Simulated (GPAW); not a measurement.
# AlN (F-43m) in GPAW: convergence with density grid spacing (A)

Aim: find how far density grid spacing (A) must go before the results for AlN settle, at LDA. This setting moves, with any that are tied to it; all else stays.

Program: GPAW 26.7.0. These are calculated values, not measurements. Logs are shortened: lines on timing, memory, paths and dates and some standing lists are left out, and cuts for length are marked. The log counts tension as positive stress, the text compression.

**1. Starting point**

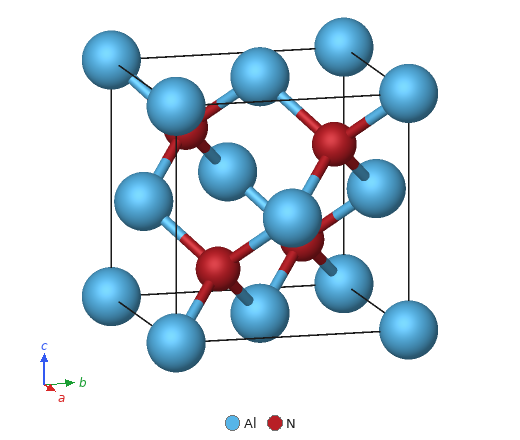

The structure, seen slightly off an axis (aluminium blue, nitrogen red).

Measurements of this composition are mostly on another form, of space group No. 186.

**2. With density grid spacing (A) 0.24**

run.py

```python
from ase.dft.bandgap import bandgap
from ase.io import read, write
from ase.units import GPa
from gpaw import GPAW, PW

atoms = read('AlN.xyz')

calc = GPAW(mode=PW(800),
            h=0.24,
            xc='LDA',
            kpts={'size': (10, 10, 10), 'gamma': True},
            occupations={'name': 'fermi-dirac', 'width': 0.05},
            nbands=11,
            convergence={'density': 1e-05, 'energy': 1e-05},
            maxiter=100,
            txt='gpaw.txt')
atoms.calc = calc
energy = atoms.get_potential_energy()
forces = atoms.get_forces()
stress = atoms.get_stress()
calc.write('gs.gpw')
write('result.traj', atoms)
print(f'Energy: {energy:.6f} eV')
print('Forces (eV/A):')
print(forces.round(4))
print('Stress (GPa):', (stress / GPa).round(3))
print('Fermi level:', round(calc.get_fermi_level(), 4), 'eV')
print(f'Gap: {bandgap(calc)[0]:.4f} eV, direct: {bandgap(calc, direct=True)[0]:.4f} eV')
```

AlN.xyz

```xyz
2
Lattice="0.0000000000 2.1839935596 2.1839935596 2.1839935596 0.0000000000 2.1839935596 2.1839935596 2.1839935596 0.0000000000" Properties=species:S:1:pos:R:3 pbc="T T T"
Al     0.0000000000      0.0000000000      0.0000000000
N      1.0919967798      1.0919967798      1.0919967798
```

Potentials or basis: the program's PAW data sets (release 1.2.1) made for this functional, pw.

Command:

```
> OMP_NUM_THREADS=1 python run.py
```

It took 4.6 s on 1 thread of INTEL XEON PLATINUM 8581C at 2.10GHz (Emerald Rapids), shared host; peak memory 0.14 GiB.

What came out:

| Property | Result |
| --- | --- |
| Free energy | -16.3025 eV |
| Pressure | -5.7 GPa |
| Band gap on the k mesh | 3.23 eV, indirect (least direct gap 4.25 eV) |

**3. With density grid spacing (A) 0.2**

run.py, as its differences from that of step 2:

```diff
@@ -8,3 +8,3 @@
 calc = GPAW(mode=PW(800),
-            h=0.24,
+            h=0.2,
             xc='LDA',
```

AlN.xyz is that of step 2.

Potentials or basis: the program's PAW data sets (release 1.2.1) made for this functional, pw.

Command:

```
> OMP_NUM_THREADS=1 python run.py
```

Run time: 5.1 s. Hardware: 1 thread of INTEL XEON PLATINUM 8581C at 2.10GHz (Emerald Rapids), shared host; peak memory 0.14 GiB.

What came out:

* Free energy: -16.3860 eV
* Pressure: -3.3 GPa
* Band gap on the k mesh: 3.24 eV, indirect (least direct gap 4.27 eV)

**4. With density grid spacing (A) 0.17**

run.py, as its differences from that of step 3:

```diff
@@ -8,3 +8,3 @@
 calc = GPAW(mode=PW(800),
-            h=0.2,
+            h=0.17,
             xc='LDA',
```

AlN.xyz is that of step 3.

Command:

```
> OMP_NUM_THREADS=1 python run.py
```

It took 6.5 s on 1 thread of INTEL XEON PLATINUM 8581C at 2.10GHz (Emerald Rapids), shared host; peak memory 0.15 GiB.

What came out:

```yaml
Free_energy: -16.3885 eV
Pressure: -2.9 GPa
Band_gap_on_the_k_mesh: 3.24 eV, indirect (least direct gap 4.27 eV)
```

**5. With density grid spacing (A) 0.15**

run.py, as its differences from that of step 4:

```diff
@@ -8,3 +8,3 @@
 calc = GPAW(mode=PW(800),
-            h=0.17,
+            h=0.15,
             xc='LDA',
```

AlN.xyz is that of step 4.

Command:

```
> OMP_NUM_THREADS=1 python run.py
```

It took 9.3 s on 1 thread of INTEL XEON PLATINUM 8581C at 2.10GHz (Emerald Rapids), shared host; peak memory 0.15 GiB.

Results (log left out):

* Free energy: -16.3884 eV
* Pressure: -2.9 GPa
* Band gap on the k mesh: 3.24 eV, indirect (least direct gap 4.27 eV)

**6. With density grid spacing (A) 0.13**

run.py, as its differences from that of step 5:

```diff
@@ -8,3 +8,3 @@
 calc = GPAW(mode=PW(800),
-            h=0.15,
+            h=0.13,
             xc='LDA',
```

AlN.xyz is that of step 5.

Potentials or basis: the program's PAW data sets (release 1.2.1) made for this functional, pw.

Command:

```
> OMP_NUM_THREADS=1 python run.py
```

Wall time 8.6 s (1 thread of INTEL XEON PLATINUM 8581C at 2.10GHz (Emerald Rapids), shared host); peak memory 0.15 GiB.

Results (log left out):

| Item | Value |
| --- | --- |
| Free energy | -16.3884 eV |
| Pressure | -2.9 GPa |
| Band gap on the k mesh | 3.24 eV, indirect (least direct gap 4.27 eV) |

**7. With density grid spacing (A) 0.11**

run.py, as its differences from that of step 6:

```diff
@@ -8,3 +8,3 @@
 calc = GPAW(mode=PW(800),
-            h=0.13,
+            h=0.11,
             xc='LDA',
```

AlN.xyz is that of step 6.

Command:

```
> OMP_NUM_THREADS=1 python run.py
```

Run time: 13 s. Hardware: 1 thread of INTEL XEON PLATINUM 8581C at 2.10GHz (Emerald Rapids), shared host; peak memory 0.17 GiB.

Results (log left out):

- Free energy: -16.3884 eV
- Pressure: -2.9 GPa
- Band gap on the k mesh: 3.24 eV, indirect (least direct gap 4.27 eV)

**8. With density grid spacing (A) 0.09**

run.py, as its differences from that of step 7:

```diff
@@ -8,3 +8,3 @@
 calc = GPAW(mode=PW(800),
-            h=0.11,
+            h=0.09,
             xc='LDA',
```

AlN.xyz is that of step 7.

Potentials or basis: the program's PAW data sets (release 1.2.1) made for this functional, pw.

Command:

```
> OMP_NUM_THREADS=1 python run.py
```

gpaw.txt:

```text
__  _  _
 | _ |_)|_||  |
 |__||  | ||/\| - 26.7.0

Input parameters:
  mode=PW(ecut=800.0),
  convergence={'density': 1e-05, 'energy': 1e-05},
  h=0.09,
  kpts=MonkhorstPack(size=(10, 10, 10), gamma=True),
  maxiter=100,
  nbands=11,
  occupations=Occupations(name='fermi-dirac', width=0.05),
  xc=XC(name='LDA')

Diagonalizing LCAO Hamiltonian
Converting LCAO to pw mode

           N
       Al

Atoms  # Å, Bohr magnetons
|   | symbol |        x |        y |        z |    initial magnetic moments |
|---|--------|----------|----------|----------|-----------------------------|
| 0 |     Al | 0.000000 | 0.000000 | 0.000000 | ( 0.0000,  0.0000,  0.0000) |
| 1 |      N | 1.091997 | 1.091997 | 1.091997 | ( 0.0000,  0.0000,  0.0000) |

Unit cell  # Å
| periodic |        x |        y |        z |  lengths |    angles |
|----------|----------|----------|----------|----------|-----------|
|      yes | 0.000000 | 2.183994 | 2.183994 | 3.088633 | 60.000000 |
|      yes | 2.183994 | 0.000000 | 2.183994 | 3.088633 | 60.000000 |
|      yes | 2.183994 | 2.183994 | 0.000000 | 3.088633 | 60.000000 |

Number of symmetries: 24
Symmetry operations  # r_c * U_cc + t_c -> r_c
|    | kind |            matrix            |
|----|------|------------------------------|
|  0 |  E   |  1, 0, 0,  0, 1, 0,  0, 0, 1 |
|  1 |  σ   |  1, 0, 0,  0, 0, 1,  0, 1, 0 |
|  2 |  σ   |  1, 0,-1,  0, 1,-1,  0, 0,-1 |
|  3 |  C3  |  1, 0,-1,  0, 0,-1,  0, 1,-1 |
|  4 |  C3  |  1,-1, 0,  0,-1, 1,  0,-1, 0 |
|  5 |  σ   |  1,-1, 0,  0,-1, 0,  0,-1, 1 |
|  6 |  σ   |  0, 1, 0,  1, 0, 0,  0, 0, 1 |
|  7 |  C3  |  0, 1, 0,  0, 0, 1,  1, 0, 0 |
|  8 |  C2  |  0, 1,-1,  1, 0,-1,  0, 0,-1 |
|  9 |  S4  |  0, 1,-1,  0, 0,-1,  1, 0,-1 |
| 10 |  C3  |  0, 0, 1,  1, 0, 0,  0, 1, 0 |
| 11 |  σ   |  0, 0, 1,  0, 1, 0,  1, 0, 0 |
| 12 |  S4  |  0, 0,-1,  1, 0,-1,  0, 1,-1 |
| 13 |  C3  |  0, 0,-1,  0, 1,-1,  1, 0,-1 |
| 14 |  S4  |  0,-1, 1,  1,-1, 0,  0,-1, 0 |
| 15 |  C2  |  0,-1, 1,  0,-1, 0,  1,-1, 0 |
| 16 |  C3  |  0,-1, 0,  1,-1, 0,  0,-1, 1 |
| 17 |  S4  |  0,-1, 0,  0,-1, 1,  1,-1, 0 |
| 18 |  S4  | -1, 1, 0, -1, 0, 1, -1, 0, 0 |
| 19 |  C3  | -1, 1, 0, -1, 0, 0, -1, 0, 1 |
| 20 |  C3  | -1, 0, 1, -1, 1, 0, -1, 0, 0 |
| 21 |  S4  | -1, 0, 1, -1, 0, 0, -1, 1, 0 |
| 22 |  σ   | -1, 0, 0, -1, 1, 0, -1, 0, 1 |
| 23 |  C2  | -1, 0, 0, -1, 0, 1, -1, 1, 0 |

BZ-sampling:
  Number of BZ points: 1000
  Number of IBZ points: 47

  Monkhorst-Pack size: [10, 10, 10]
  Monkhorst-Pack shift: [0.05, 0.05, 0.05]

K-points  # in reciprocal-cell coordinates
|     |                                coordinates |     weight |
|-----|--------------------------------------------|------------|
|   0 | (  0.00000000,   0.00000000,   0.00000000) | 0.00100000 |
|   1 | (  0.10000000,   0.10000000,   0.00000000) | 0.00600000 |
|   2 | (  0.10000000,   0.10000000,   0.10000000) | 0.00800000 |
|   3 | (  0.20000000,   0.10000000,   0.10000000) | 0.01200000 |
|   4 | (  0.20000000,   0.20000000,   0.00000000) | 0.00600000 |
|   5 | (  0.20000000,   0.20000000,   0.10000000) | 0.02400000 |
|   6 | (  0.20000000,   0.20000000,   0.20000000) | 0.00800000 |
|   7 | (  0.30000000,   0.20000000,   0.10000000) | 0.02400000 |
|   8 | (  0.30000000,   0.20000000,   0.20000000) | 0.02400000 |
|   9 | (  0.30000000,   0.30000000,   0.00000000) | 0.00600000 |
| ... |                                            |            |
|  46 | (  0.50000000,   0.50000000,   0.50000000) | 0.00400000 |

Plane wave coefficients: 1090
Cutoff: 800.0 eV

Spin-components: 1 (collinear spins)
Bands:           11
Projectors:      10
Spin-degeneracy: 2
Datatype:        complex128

Parallelization:
  kpt:    1
  domain: 1
  band:   1

Density:
  Valence electrons: 8.0
  Components: 1
  Grid points: [35 35 35]
  Charge: 0.0  # |e|

Potential:
  Grid points: [35 35 35]

species:
  Al:
    name:    Aluminium
    Z:       13.0
    valence: 3
    core:    10
    charge:  0.0  # [|e|]
    compensation charges:
      type: gauss
      rc: 0.34  # [Å]
      lmax: 2
    cutoffs:
      filter: 1.91  # [Å]
      core: 2.36  # [Å]
    projectors
    | kind |    occ | energy [eV] | rcut [Å] |
    |------|--------|-------------|----------|
    |   3s |  2.000 |      -7.830 |    1.085 |
    |   3p |  1.000 |      -2.783 |    1.085 |
    |    s |        |      19.382 |    1.085 |
    |    p |        |      24.428 |    1.085 |
    |    d |        |       0.000 |    1.085 |

    Using partial waves for Al as LCAO basis

  N:
    name:    Nitrogen
    Z:       7.0
    valence: 5
    core:    2
    charge:  0.0  # [|e|]
    compensation charges:
      type: gauss
      rc: 0.18  # [Å]
      lmax: 2
    cutoffs:
      filter: 1.11  # [Å]
      core: 0.96  # [Å]
    projectors
    | kind |    occ | energy [eV] | rcut [Å] |
    |------|--------|-------------|----------|
    |   2s |  2.000 |     -18.420 |    0.603 |
    |   2p |  3.000 |      -7.237 |    0.529 |
    |    s |        |       8.791 |    0.603 |
    |    p |        |      19.974 |    0.529 |
    |    d |        |       0.000 |    0.577 |

    Using partial waves for N as LCAO basis

Reference energy: -8049.295751  # eV

eigensolver:
  PPCG
  Converge bands: occupied
  niter=2

density mixing:
  MSR1-Mixer
  Pratt-step length: 0.05
  Maximum mixing coefficient: 0.75
  Old densities: 10
  SVD Regularization: 0.005
  Good broyden scale: 1.0
  Trust region scale: 1.0
  Backstep threshold: 4.0
  History deletion threshold: 6.0
  Fourier metric: weight=20.0, sigma=0.015

occupation numbers:
  Fermi-Dirac:
    width: 0.0500  # eV

poisson solver:
  ecut: 6400.0  # eV

xc functional:
  name: None

convergence criteria:
[... 6 lines left out ...]
|iter     | |      energy | eigst |  dens |
|---------|-|-------------|-------|-------|
|iter:   1| |  -18.520715 | -0.26 |       |
|iter:   2| |  -17.980104 | -2.22 | -0.55 |
|iter:   3| |  -16.400656 | -0.94 | -0.60 |
|iter:   4| |  -16.390009 | -3.10 | -1.25 |
|iter:   5| |  -16.388346 | -3.56 | -1.56 |
|iter:   6| |  -16.388374 | -6.06 | -2.75 |
|iter:   7| |  -16.388380c| -6.61 | -3.14 |
|iter:   8| |  -16.388380c| -7.69c| -4.50 |
|iter:   9| |  -16.388380c| -8.76c| -5.10c|

Converged in 9 steps
Energy contributions relative to reference atoms: (reference = -8049.295751)

Energy contributions:
  Kinetic:          18.018678
  Coulomb:         -15.687834
  Zero:              0.078039
  External:          0.000000
  Xc:              -18.797262
  Entropy:          -0.000000
  Spinorbit:         0.000000
  ----------------------------
  Free energy:     -16.388380
  Extrapolated:    -16.388380

dipole moment: (-8.629851, -8.629851, -8.629851)  # |e|*Ang

Fermi level: 6.678
Eigenvalues  # (at kpt = [0.000, 0.000, 0.000])
| band index |      eig [eV] | occ [0-2] |
|------------|---------------|-----------|
|          0 |        -9.138 |     2.000 |
|          1 |         5.691 |     2.000 |
|          2 |         5.691 |     2.000 |
|          3 |         5.691 |     2.000 |
|          4 |         9.960 |     0.000 |
|          5 |        18.048 |     0.000 |
|          6 |        18.048 |     0.000 |
|          7 |        18.048 |     0.000 |
|          8 |        23.253 |     0.000 |
|          9 |        23.260 |     0.000 |
|         10 |        24.683 |     0.000 |

Gap: 3.237 eV
Transition (v -> c):
  (s=0, k=0, n=3, [0.00, 0.00, 0.00]) -> (s=0, k=41, n=4, [0.50, 0.50, 0.00])
Direct/indirect transitions are different
Direct gap: 4.269 eV
Transition at: (s=0, k=0, n=3, [0.00, 0.00, 0.00])

Forces  # eV/Ang
|       x |       y |       z |
|---------|---------|---------|
| 0.00000 | 0.00000 | 0.00000 |  # Al   0
| 0.00000 | 0.00000 | 0.00000 |  # N    1

Stress tensor  # eV/Ang^3
|         x |         y |         z |
|-----------|-----------|-----------|
|  0.017883 | -0.000000 | -0.000000 |
| -0.000000 |  0.017883 |  0.000000 |
| -0.000000 |  0.000000 |  0.017883 |

# Writing to gs.gpw (mode='')
```

stdout:

```text
Energy: -16.388380 eV
Forces (eV/A):
[[0. 0. 0.]
 [0. 0. 0.]]
Stress (GPa): [ 2.865  2.865  2.865  0.    -0.    -0.   ]
Fermi level: 6.678 eV
Gap: 3.2373 eV, direct: 4.2694 eV
```

It took 22 s on 1 thread of INTEL XEON PLATINUM 8581C at 2.10GHz (Emerald Rapids), shared host; peak memory 0.2 GiB.

Results:

```yaml
Free_energy: -16.3884 eV
Pressure: -2.9 GPa
Band_gap_on_the_k_mesh: 3.24 eV, indirect (least direct gap 4.27 eV)
```

**9. The series at a glance**

| density grid spacing (A) | energy less the tightest run, at zero smearing (meV/atom) | pressure (GPa) | gap on the mesh (eV) | SCF cycles | CPU time (s) | peak memory (GiB) |
| --- | --- | --- | --- | --- | --- | --- |
| 0.24 | 42.93 | -5.74 | 3.230 | 9 | 4.6 | 0.14 |
| 0.2 | 1.21 | -3.34 | 3.237 | 9 | 5.1 | 0.14 |
| 0.17 | -0.04 | -2.86 | 3.237 | 9 | 6.5 | 0.15 |
| 0.15 | 0.00 | -2.87 | 3.237 | 9 | 9.3 | 0.15 |
| 0.13 | 0.00 | -2.87 | 3.237 | 9 | 8.6 | 0.15 |
| 0.11 | 0.00 | -2.87 | 3.237 | 9 | 13 | 0.17 |
| 0.09 | 0.00 | -2.87 | 3.237 | 9 | 22 | 0.2 |

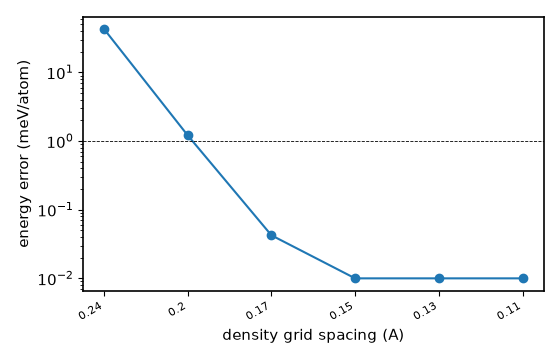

Size of the energy error against the tightest run, which is left out; errors under 0.01 meV/atom are drawn at 0.01, and the dashed line marks 1 meV/atom.

Against the tightest run, the energy stays within 1 meV/atom from 0.17 on; the pressure stays within 0.1 GPa from 0.17 on; the gap on the mesh stays within 0.01 eV from 0.24 on. The tightest run that finished is the yardstick and may itself not be fully converged.
